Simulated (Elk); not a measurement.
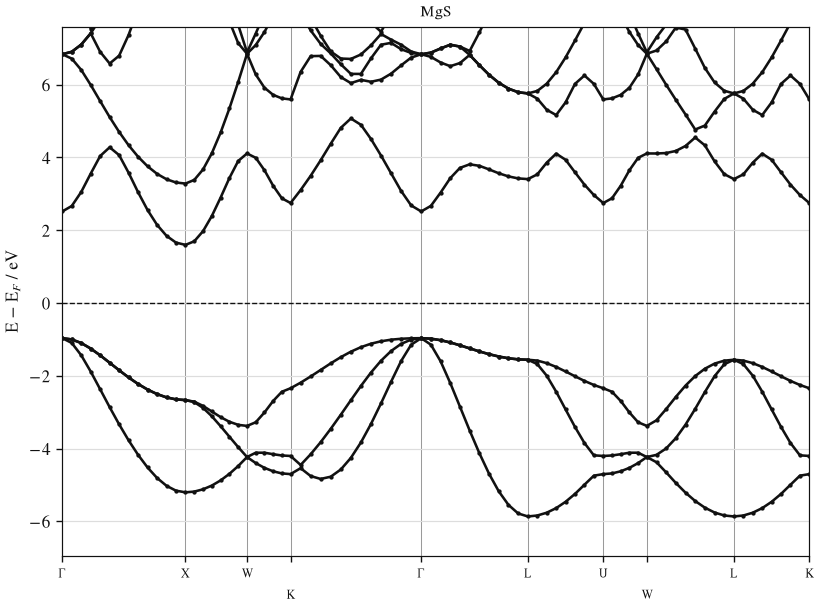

What does this figure show?

Band structure of rocksalt MgS, space group Fm-3m (No. 225), 2 atoms in the primitive cell (cubic a = 5.203 Å). Method: LDA, all-electron APW+lo, no spin polarisation, no spin-orbit coupling, 9×9×9 k mesh, Fermi-Dirac smearing of 0.05 eV (Elk 11.2.3 (patched build)). Energies are counted from the Fermi level. The path runs straight from each named point to the next.

The material is gapped. The gap along this path is 2.56 eV and indirect, from the valence-band top at Γ to the conduction-band bottom at X; the smallest direct gap is 3.48 eV, at Γ. Three bands meet at the valence-band top at Γ: it is triply degenerate (spin aside). The top valence band spans 2.4 eV and the lowest conduction band 3.5 eV. The direct gaps are 7.49 eV at W, 4.27 eV at X and 5.09 eV at U.

LDA, GGA and most meta-GGA functionals understate gaps.

Run time: the LDA band structure behind this (2 atoms in its input) took 8.7 s on 4 threads of Intel Xeon Platinum 8259CL (Skylake/Cascade Lake). Command: `OMP_NUM_THREADS=4 elk`. The host was shared with other jobs, which can slow a run.
